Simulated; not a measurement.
Mg15PbO16 (cell with a defect)

Input file:

```
crystal:
  lattice:
    - [-4.2535896552, -4.2535896552, 4.2535896552]
    - [4.2535896552, 4.2535896552, 4.2535896552]
    - [-4.2535896552, 4.2535896552, -4.2535896552]
  atoms:
    - { symbol: Pb, position: [0.75, 0.5, 0.75] }
    - { symbol: Mg, position: [0.0, 0.5, 0.5] }
    - { symbol: Mg, position: [0.75, 0.75, 0.5] }
    - { symbol: Mg, position: [0.25, 0.5, 0.25] }
    - { symbol: Mg, position: [0.0, 0.75, 0.25] }
    - { symbol: Mg, position: [0.75, 0.0, 0.25] }
    - { symbol: Mg, position: [0.5, 0.5, 0.0] }
    - { symbol: Mg, position: [0.25, 0.75, 0.0] }
    - { symbol: Mg, position: [0.0, 0.0, 0.0] }
    - { symbol: Mg, position: [0.75, 0.25, 0.0] }
    - { symbol: Mg, position: [0.5, 0.75, 0.75] }
    - { symbol: Mg, position: [0.25, 0.0, 0.75] }
    - { symbol: Mg, position: [0.0, 0.25, 0.75] }
    - { symbol: Mg, position: [0.5, 0.0, 0.5] }
    - { symbol: Mg, position: [0.25, 0.25, 0.5] }
    - { symbol: Mg, position: [0.5, 0.25, 0.25] }
    - { symbol: O, position: [0.0, 0.5, 0.0] }
    - { symbol: O, position: [0.25, 0.5, 0.75] }
    - { symbol: O, position: [0.0, 0.75, 0.75] }
    - { symbol: O, position: [0.5, 0.5, 0.5] }
    - { symbol: O, position: [0.25, 0.75, 0.5] }
    - { symbol: O, position: [0.0, 0.0, 0.5] }
    - { symbol: O, position: [0.75, 0.5, 0.25] }
    - { symbol: O, position: [0.5, 0.75, 0.25] }
    - { symbol: O, position: [0.25, 0.0, 0.25] }
    - { symbol: O, position: [0.0, 0.25, 0.25] }
    - { symbol: O, position: [0.75, 0.75, 0.0] }
    - { symbol: O, position: [0.5, 0.0, 0.0] }
    - { symbol: O, position: [0.25, 0.25, 0.0] }
    - { symbol: O, position: [0.75, 0.0, 0.75] }
    - { symbol: O, position: [0.5, 0.25, 0.75] }
    - { symbol: O, position: [0.75, 0.25, 0.5] }
  host:
    lattice:
      - [0.0, 2.1267948276, 2.1267948276]
      - [2.1267948276, 0.0, 2.1267948276]
      - [2.1267948276, 2.1267948276, 0.0]
    atoms:
      - { symbol: Mg, position: [0.0, 0.0, 0.0] }
      - { symbol: O, position: [0.5, 0.5, 0.5] }
basis:
  ecutwfc: 420
  xc_grid: 2
kpoints:
  mp_grid: { grid: [2, 2, 2], shift: [0.5, 0.5, 0.5] }
hamiltonian:
  xc: pbe
scf:
  occupations: { method: gaussian, width: 0.02 }
output:
  forces: true
  stress: false
  eigenvalues: true
  charged_corrections: { defect_position: [0.75, 0.5, 0.75] }
  write_density: true
  write_potential: true
  elf: true
  volumetric_format: npy
relax:
  adjacent_minimum: "off"
  f_tol: 0.03
  max_steps: 40
```

Command:

```sh
dft run input.yaml --threads 8 --pin off --max-ram 16384MiB --backend cpu --events-out ev --progress --plain --runs-dir out
```

The fields are those of the relaxed geometry.

Computed with an electronic-structure code, DFT PBE, scalar-relativistic, plane waves, PAW.

### What can the converged valence pseudo-density and electron localisation function tell about the bonding?

Mg–O (1.93 Å): ρ is about 0.49 e/Å³ halfway; the ELF peaks at about 0.85 in the valence shell of O, 0.6 Å from its nucleus, and is about 0.35 at the midpoint; a largely ionic contact.
Pb–O (2.33 Å): ρ is about 0.47 e/Å³ halfway; the ELF is about 0.20 at the midpoint: no localised pair shows between them.

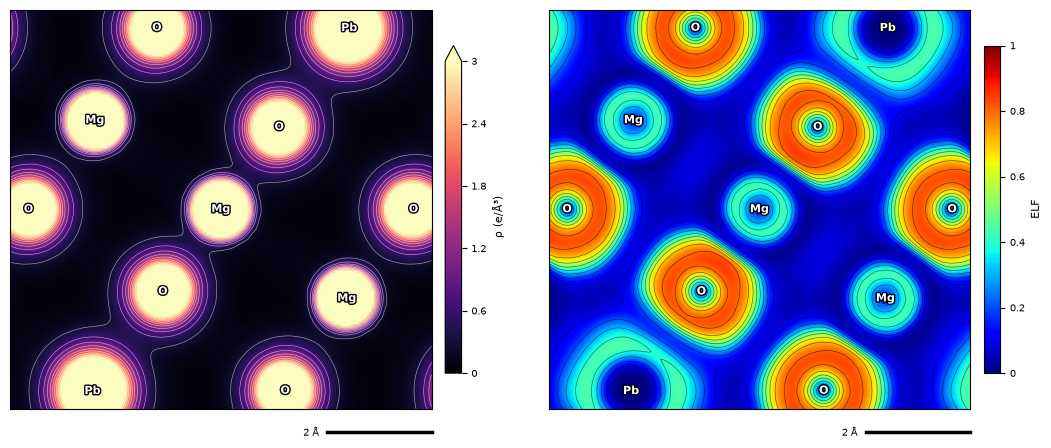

Computed valence pseudo-density and electron localisation function on the (001) plane of the calculation cell, in this order. 

The density is the valence pseudo-density of a PAW calculation; it isn't the true density close to the nuclei.

The PBE relaxation behind this (32 atoms in its input) needed 7.3 s on 8 threads of Arm Neoverse V1, with a peak memory of 0.82 GiB. The machine was shared, and the program was a development build.
